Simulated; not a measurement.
System: CdI2-type SnSe$_{2}$, space group P-3m1, 3 atoms in the cell, relaxed with r2SCAN+rVV10; a = 3.825 Å, c = 6.227 Å (hexagonal axes). Starting point: r2SCAN, built-in PAW set, no spin polarisation, no spin-orbit coupling, 6×6×4 k mesh, 500 eV cutoff, fixed occupations. Many-body step: G0W0 with empty bands 432, screening cutoff 180 eV and frequency treatment contour deformation.

In r2SCAN the smallest gap over these k points is 1.07 eV, with direct gaps of 1.55 eV at Γ, 1.68 eV at L and 2.80 eV at (0.00, 0.17, −0.25).

Q: What does G0W0 give?

A: Over the k points that were corrected, the smallest gap goes from 1.07 eV in r2SCAN ((0.00, 0.17, −0.25) to L) to 1.47 eV in G0W0 ((0.00, 0.17, −0.25) to L), a change of +0.40 eV (+38 %). Counted from the valence top, the lowest empty level moves by +0.35 eV at Γ, +0.40 eV at L and +0.46 eV at (0.00, 0.17, −0.25); over the 21 points that were corrected the shifts run from +0.35 to +0.51 eV: a spread of 0.16 eV on a mean of 0.44 eV, so one scissor shift describes this level only roughly. Only two empty levels a point were corrected, so a higher one could drop under them. The quasiparticle weight (renormalisation factor) lies between 0.70 and 0.79 for the top filled and first empty levels.

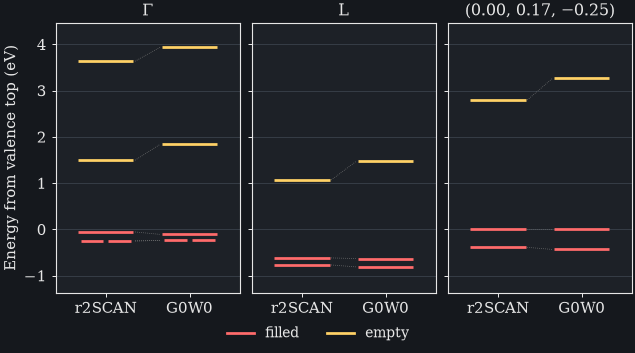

Levels at Γ, L and (0.00, 0.17, −0.25) in r2SCAN and in G0W0, each set counted from its own valence top. Degenerate partners of corrected states are drawn at the same energy at named points, and can be missing at the others.

| k point | r2SCAN direct gap (eV) | G0W0 direct gap (eV) |
| --- | --- | --- |
| Γ | 1.55 | 1.95 |
| L | 1.68 | 2.10 |
| (0.00, 0.17, −0.25) | 2.80 | 3.26 |

Spin-orbit coupling is left out, which matters for Sn and Se. The k mesh is thin for GW. The PAW data sets were made with another functional. Bands, cutoffs and mesh are finite, so these values aren't at the basis limit.

Time and hardware: the run behind this (3 atoms in its input) needed 60 s on one NVIDIA H100 GPU, with 2 threads of AMD EPYC 7R13 (Zen 3). The host was shared, so the time is rough. The program was a development build.
